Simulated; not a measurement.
Input file:

```
crystal:
  lattice:
    - [0.0, -3.964284, 0.0]
    - [3.964284, 0.0, 0.0]
    - [-1.982142, 1.982142, 5.192027]
  atoms:
    - { symbol: La, position: [0.5, 0.5, 0.0] }
    - { symbol: B, position: [0.14241, 0.14241, 0.28482] }
    - { symbol: B, position: [0.85759, 0.85759, 0.71518] }
    - { symbol: Pd, position: [0.75, 0.25, 0.5] }
    - { symbol: Pd, position: [0.25, 0.75, 0.5] }
    - { symbol: C, position: [0.0, 0.0, 0.0] }
basis:
  ecutwfc: 420
  fft_grid_basis: typed
kpoints:
  mp_grid: { grid: [10, 10, 10] }
hamiltonian:
  xc: pbe
  pseudopotentials: { kind: paw }
scf:
  occupations: { method: gaussian, width: 0.05 }
output:
  forces: true
  stress: true
  eigenvalues: true
  bader: true
  write_density: true
  volumetric_format: npy
  elf: true
```

Run with:

```sh
dft run input.yaml --threads 2 --pin off --max-ram 4096MiB --backend cpu --events-out ev --progress --plain --runs-dir out
```

The picture shows the conventional cell (a = 3.96 Å, b = 3.96 Å, c = 10.38 Å, α = 90.00°, β = 90.00°, γ = 90.00°).

Space group I4/mmm. The cell comes from a database of computed structures, not from a measurement.

All numbers below come from an electronic-structure code, DFT PBE, scalar-relativistic, plane waves, PAW.

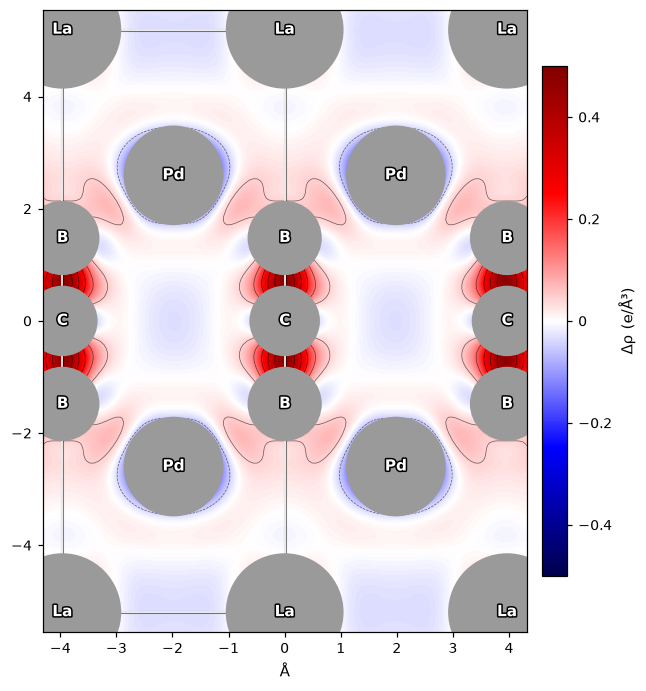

LaB2Pd2C. Density of the crystal less the sum of free-atom densities: a map on the (010) plane of the conventional cell, with grey discs over the atomic cores. Cores are masked to 1.0 Å (La), 0.7 Å (B), 0.9 Å (Pd) and 0.6 Å (C).

In a PAW calculation such maps are meaningful between the atoms, not at the nuclei.

> What does the deformation density say about the bonding?

B–C (1.48 Å): Δρ is +0.47 e/Å³ at the midpoint, where it peaks: bond charge of a polar bond.
- B–Pd (2.28 Å): Δρ is +0.05 e/Å³ at the midpoint.
- Pd–Pd (2.80 Å): Δρ is +0.05 e/Å³ at the midpoint (this contact isn't in the plane drawn).
- C–La (2.80 Å): Δρ is about zero at the midpoint, so little or no bond charge builds up halfway (this contact isn't in the plane drawn).
- Over the whole cell, outside the masked cores, the largest gain lies in the shortest B–C contact, between the masked cores, and the largest loss lies at the edge of the masked core of Pd.
- The rearranged charge, half the integral of |Δρ|, is about 0.23 e an atom.
- Bader charges: La +1.65, B +0.72, Pd −0.38 and C −2.32 e.

Time and hardware: the run behind this (6 atoms in its input) took 78 s (wall time) on 2 threads of Arm Neoverse N1, with a peak memory of 0.52 GiB. The host was shared with other jobs. The program was a development build.
